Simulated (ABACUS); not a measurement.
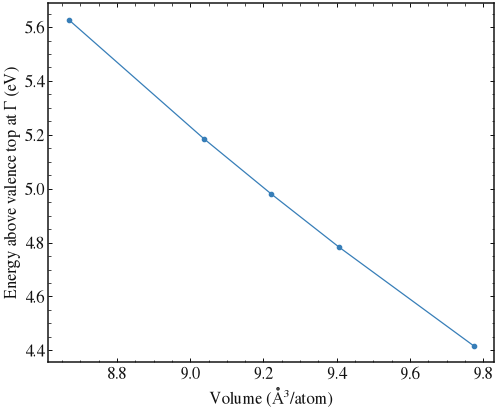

Lowest conduction level at Γ, counted from the valence-band top at Γ.

System: rocksalt MgO, space group Fm-3m (No. 225), 2 atoms in the primitive cell. The cell is scaled uniformly. Computed with ABACUS: rPW86PBE, PseudoDojo NC SR 0.5 PBE stringent, no spin polarisation, no spin-orbit coupling, 9×9×9 k mesh, 1252 eV cutoff, Fermi-Dirac smearing of 0.05 eV.

Q: How does this level move from 8.67 Å³/atom to 9.77 Å³/atom?

A: Γ falls by 1.21 eV.

Q: What is the deformation potential dE/d ln V?

A: A straight line against ln V has a slope of −10.1 eV at Γ.

The values:
| volume | Γ (eV) |
| --- | --- |
| 8.67 Å³/atom | 5.63 |
| 9.04 Å³/atom | 5.19 |
| 9.22 Å³/atom | 4.98 |
| 9.41 Å³/atom | 4.78 |
| 9.77 Å³/atom | 4.42 |

The potentials were made for another functional. LDA, GGA and most meta-GGA functionals understate gaps. The cell is a database's computed one.

Wall-clock times with 2 atoms in the input: rPW86PBE equation of state (4 runs), 3.5 to 3.6 s each; rPW86PBE band structure, 6.1 s. They ran on 4 MPI ranks of Intel Xeon Platinum 8488C (Sapphire Rapids). This isn't a like-for-like benchmark. The hosts were shared, so the times are rough.
